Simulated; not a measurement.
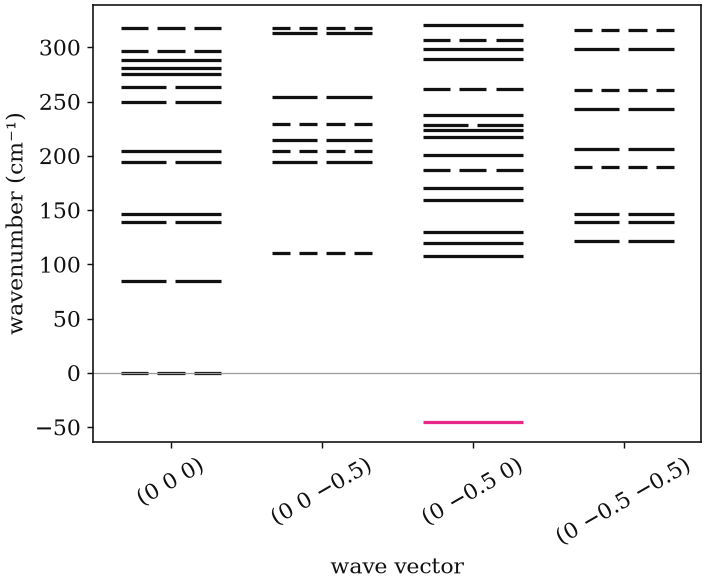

How it was computed, with an electronic-structure code: harmonic phonon frequencies at the irreducible points of a q mesh with atoms at rest in the given cell, q in fractions of the reciprocal cell vectors, no long-range term at q = 0, imaginary frequencies are negative, the first points where there are many; plane waves with PAW datasets. Level: PBEsol, no spin polarisation.

- wave cutoff: 420 eV
- k mesh: 6×6×8
- occupations: Fermi–Dirac
- smearing width: 0.15 eV
- pressure: 0 GPa
- phonon method: linear response
- q mesh: 2×2×2

The given structure:
```xyz
8
Lattice="5.5798 0.0000 0.0000 -2.7899 4.8323 0.0000 0.0000 0.0000 4.4881" Properties=species:S:1:pos:R:3 pbc="T T T"
Ti    1.4341    0.8280    3.3661
Ti    4.1458    0.8280    3.3661
Ti    2.7899    3.1763    3.3661
Ti    1.3558    4.0043    1.1220
Ti   -1.3558    4.0043    1.1220
Ti    0.0000    1.6559    1.1220
Si    0.0000    3.2215    3.3661
Si    2.7899    1.6108    1.1220
```

Figure. Phonon frequencies at several wave vectors (in fractions of the reciprocal vectors of the given cell) for Ti₃Si, space group P6_3/mmc (No. 194). Imaginary frequencies are drawn as negative.

Imaginary modes appear at (0 −0.5 0), the softest at 45.2i cm⁻¹, so the structure is dynamically unstable. The highest mode among the wave vectors computed lies at 320.8 cm⁻¹, at (0 −0.5 0).

Keep in mind: metal sensitive to the k mesh; phonon interpolation lacks quadrupole term; vibrations at or below zero.

Input of the run:
```
crystal:
  lattice:
    - [5.5798487606, 0.0, 0.0]
    - [-2.7899243803, 4.832290776, 0.0]
    - [0.0, 0.0, 4.4880980615]
  atoms:
    - { symbol: Ti, position: [0.3426840011, 0.1713420006, 0.75] }
    - { symbol: Ti, position: [0.8286579994, 0.1713420006, 0.75] }
    - { symbol: Ti, position: [0.8286579994, 0.6573159989, 0.75] }
    - { symbol: Ti, position: [0.6573159989, 0.8286579994, 0.25] }
    - { symbol: Ti, position: [0.1713420006, 0.8286579994, 0.25] }
    - { symbol: Ti, position: [0.1713420006, 0.3426840011, 0.25] }
    - { symbol: Si, position: [0.3333333333, 0.6666666667, 0.75] }
    - { symbol: Si, position: [0.6666666667, 0.3333333333, 0.25] }
basis:
  ecutwfc: 420
kpoints:
  mp_grid: { grid: [6, 6, 8] }
hamiltonian:
  xc: pbesol
scf:
  occupations: { method: fermi_dirac, width: 0.15 }
output:
  eigenvalues: true
phonons:
  method: dfpt
  eigenvectors: true
  qmesh: [2, 2, 2]
  temperatures: { t_max: 1000, t_step: 100 }
  qpath:
    path:
      - [[0.0, 0.0, 0.0], [0.5, 0.0, 0.0], [0.33333333, 0.33333333, 0.0], [0.0, 0.0, 0.0], [0.0, 0.0, 0.5], [0.5, 0.0, 0.5], [0.33333333, 0.33333333, 0.5], [0.0, 0.0, 0.5]]
      - [[0.5, 0.0, 0.5], [0.5, 0.0, 0.0]]
      - [[0.33333333, 0.33333333, 0.5], [0.33333333, 0.33333333, 0.0]]
    npoints: 8
```

Command:
```bash
dft run input.yaml --threads 4 --pin off --max-ram 12288MiB --backend cpu --events-out ev --progress --plain --runs-dir out
```

The PBEsol phonon run behind this took 8 min of wall time on 4 threads of Arm Neoverse V1, with a peak memory of 2 GiB. The host was shared with other jobs. The program was a development build.
